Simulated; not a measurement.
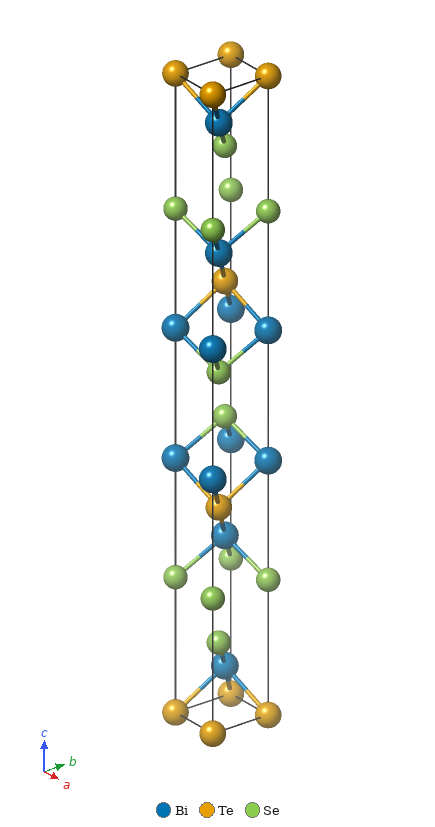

Ball-and-stick drawing of the structure, looking slightly off an axis. One conventional unit cell is framed, with atoms on its boundary repeated.

The composition is Bi$_{2}$TeSe$_{2}$.

Describe the environment of the Se atoms.

Answer. Three Bi in a trigonal pyramidal arrangement.

How do the bonded atoms link up through the crystal?

Answer. The bonds build Bi2TeSe2 layers parallel to (001).

Origin of the cell: a structure as deposited in the Crystallography Open Database. The cell was then strained or its atoms displaced on purpose. An electronic-structure calculation with the program was run on it.

At this level of theory the run's own cell isn't at rest (compressed, at 8 GPa and force components up to 2.0 eV/Å), so its distances can differ from those at equilibrium, the more so the softer the solid.

Run time: the PBEsol single point behind this (5 atoms in its input) took 1.9 min of wall time on one thread of Arm Neoverse V1, with a peak memory of 0.97 GiB. The host was shared, and the program was a development build.
